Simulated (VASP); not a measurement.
```
CELL_PARAMETERS angstrom
4.08689 0.00000 0.00000
0.00000 4.08689 0.00000
0.00000 0.00000 4.08689
ATOMIC_POSITIONS crystal
Ti 0.00000 0.00000 0.00000
Ti 0.50000 0.50000 0.00000
Ti 0.50000 0.00000 0.50000
Ti 0.00000 0.50000 0.50000
```

Space group Fm-3m; computed pressure about 3 GPa in this cell.

The calculation used Kohn-Sham DFT of a periodic cell, revPBE, VASP PAW PBE potentials, recommended (VASP).

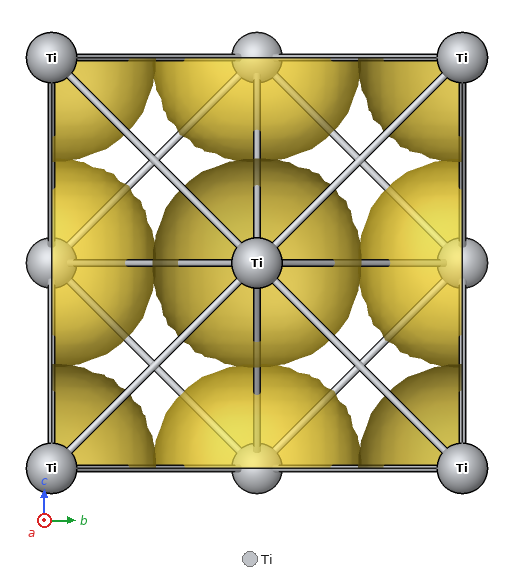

Ti. Isosurface of the valence charge density (pseudo) at 0.3 e/Å³ (yellow), seen along the a axis. Sticks mark near contacts.

In a PAW calculation such maps are meaningful between the atoms, not at the nuclei.

**How is the density connected at this value?**

At this value the density breaks into separate islands; it holds about 80 % of the electrons treated as valence. It bridges none of the near contacts. It is pinched off along the shortest Ti–Ti (2.89 Å) contacts. On the grid the lowest density along these lines, outside the cores, is 0.2 e/Å³ (Ti–Ti, 2.89 Å).

The revPBE single point behind this took 20 s (wall time) on one MPI rank of Intel Xeon Platinum 8488C (Sapphire Rapids). Launch command: `mpirun -np 1 vasp_std > vasp.out`. The host was shared, so the time is rough.
